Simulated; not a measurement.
```xyz
8
Lattice="7.0716 0.0000 0.0000 -3.5358 6.1242 0.0000 0.0000 0.0000 7.9830" Properties=species:S:1:pos:R:3 pbc="T T T"
B     0.0000    4.0828    1.9957
B     3.5358    2.0414    5.9872
Br   -0.7762    2.3389    1.9957
Br    4.6579    0.4972    5.9872
Br    1.8984    4.2825    1.9957
Br    4.3120    3.7853    5.9872
Br   -1.1222    5.6269    1.9957
Br    1.6374    1.8417    5.9872
```

Space group P6₃/m; started from the database_176 prototype, which need not be the ambient phase.

Method: DFT PBE, scalar-relativistic, plane waves, PAW.

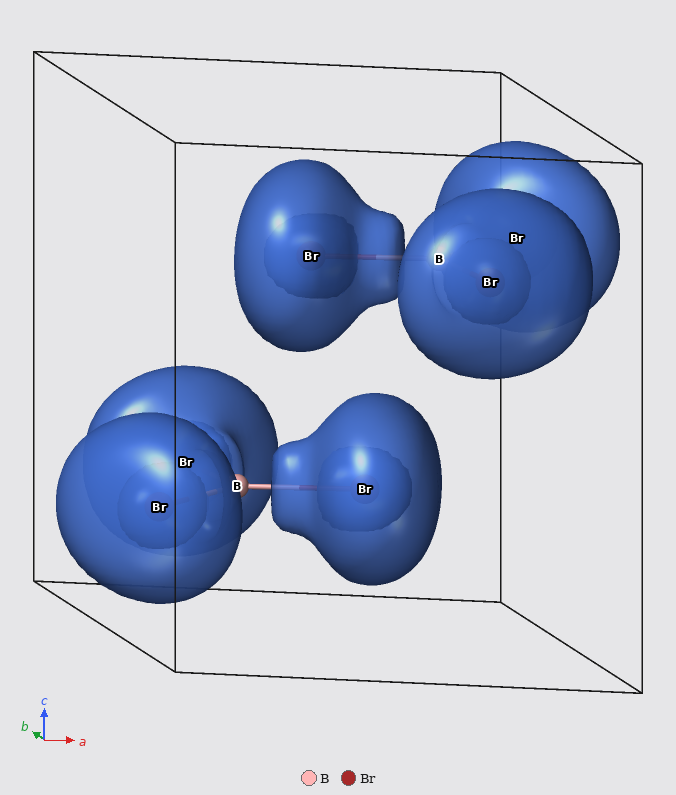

BBr₃. Isosurface of the electron localisation function at 0.75 (blue), seen slightly off an axis. Only the valence region is drawn (cores and ρ < 0.01 e/Å³ removed). Sticks mark near contacts.

Core electrons are frozen (PAW), and the valence fields are smoothed inside the atomic spheres.

### What do the ELF domains correspond to?

The surface consists of six regions on Br in which the atom's valence shell and bonds are merged, counted in one cell of 8 atoms. Any copies at cell faces, edges or corners count once. Along the contacts the grid gives the following. B–Br (1.91 Å): the ELF peaks at about 0.90 between the atoms, as expected for a shared but strongly polarised pair.

### Does the calculation make it a metal, or give it a gap?

It is gapped, with a Kohn–Sham gap of 3.9 eV at the computed k-points, an upper bound to the gap of this method.

Run time: the PBE cell relaxation behind this (8 atoms in its input) took 3.5 min of wall time on one thread of Intel Xeon Platinum 8259CL (Skylake/Cascade Lake), with a peak memory of 0.66 GiB. Launch command: `dft run input.yaml --threads 1 --pin off --max-ram 2560MiB --backend cpu --events-out ev --progress --plain --runs-dir out`. The host was shared, and the program was a development build.
